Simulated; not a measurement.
## Electronic structure of Al3GaN4 in real space

```
Al Ga N
1.0
     0.00000   -3.13007    0.00000
    -5.04341    0.00000   -0.00011
     0.00324    0.00000   -5.41799
Al Ga N
3 1 4
Direct
  0.52826 0.49977 0.83267
  0.51634 0.99908 0.16519
  0.05591 0.99891 0.66831
  0.94918 0.50058 0.33380
  0.01520 0.88883 0.33367
  0.55311 0.87755 0.83284
  0.46408 0.37488 0.15981
  0.02694 0.37681 0.67371
```

Space group P1; a cell that goes back to a database of computed crystals (as listed there, or changed since), not necessarily the ambient phase; not relaxed (largest force 1.2 eV/Å).

Method: DFT PBEsol, scalar-relativistic, plane waves, PAW.

The density is the valence pseudo-density of a PAW calculation; it isn't the true density close to the nuclei.

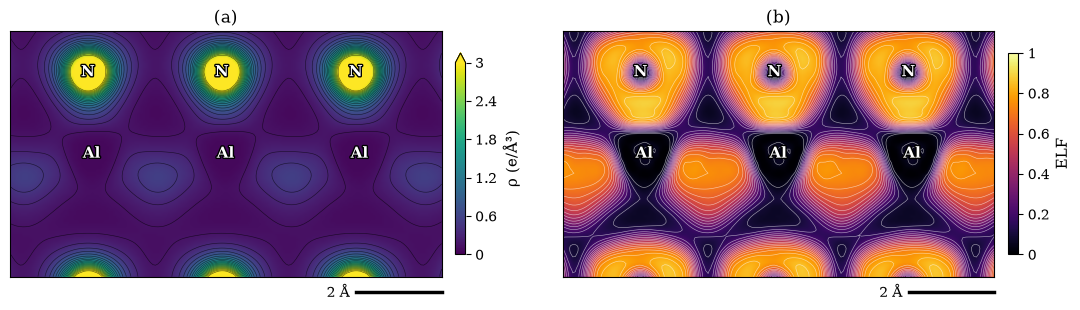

Figure 1. (a) valence electron density; (b) electron localisation function on the (001) plane of the conventional cell.

> Interpret the plot.

The plane passes through Al and N nuclei.
Atoms just off the plane (Al, 0.9 Å away and N, 0.9 Å away) can leave unmarked features too.
Al–N (1.91 Å): ρ at the midpoint is about 0.67 e/Å³; the ELF peaks at about 0.90 in the valence shell of N, 0.7 Å from its nucleus, and is about 0.90 at the midpoint.
Between the atoms the lowest density in this plane is 0.08 e/Å³.

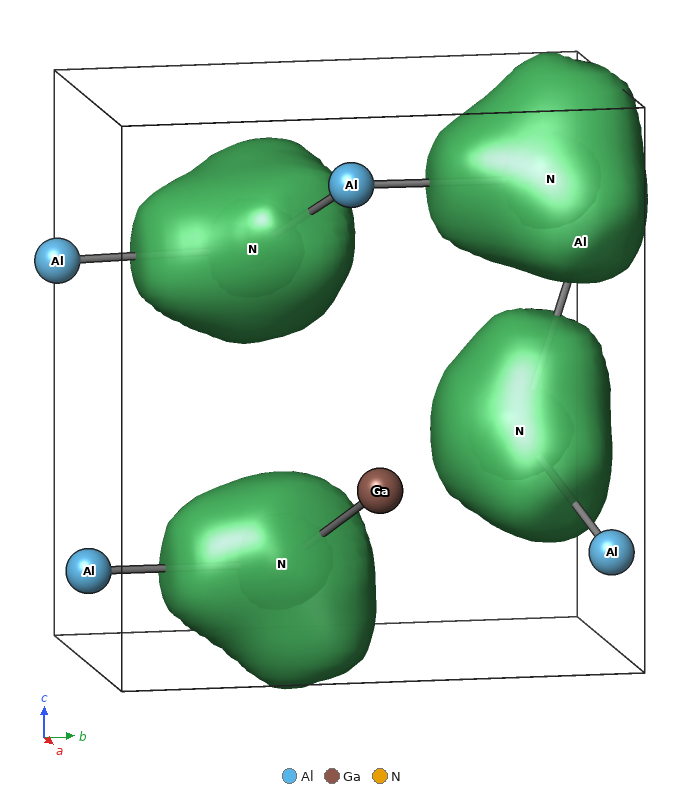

Figure 2. Isosurface of the electron localisation function at 0.7 (green), seen slightly off an axis. Core shells and regions of very low density are left out. Sticks mark near contacts.

> Describe the localisation domains.

The surface consists of four regions on N in which the atom's valence shell and bonds are merged, counted in one cell of 8 atoms. Any copies at cell faces, edges or corners count once.


Al–N (1.89 Å): the ELF peaks at about 0.90 between the atoms: a polar covalent bond. Ga–N (1.90 Å): the ELF peaks at about 0.80 in the valence shell of N, 0.7 Å from its nucleus, and is about 0.50 at the midpoint.

> Metal or insulator at this level of theory?

It is gapped, with a Kohn–Sham gap of 3.4 eV on the k-point mesh, an upper bound to the gap of this method.

Cost: the PBEsol single point behind this (8 atoms in its input) needed 4.5 s of wall time on 2 threads of AMD EPYC 9R45 (Zen 5), with a peak memory of 0.54 GiB. Command: `dft run input.yaml --threads 2 --pin off --max-ram 5120MiB --backend cpu --events-out ev --progress --plain --runs-dir out`. The host was shared, and the program was a development build.
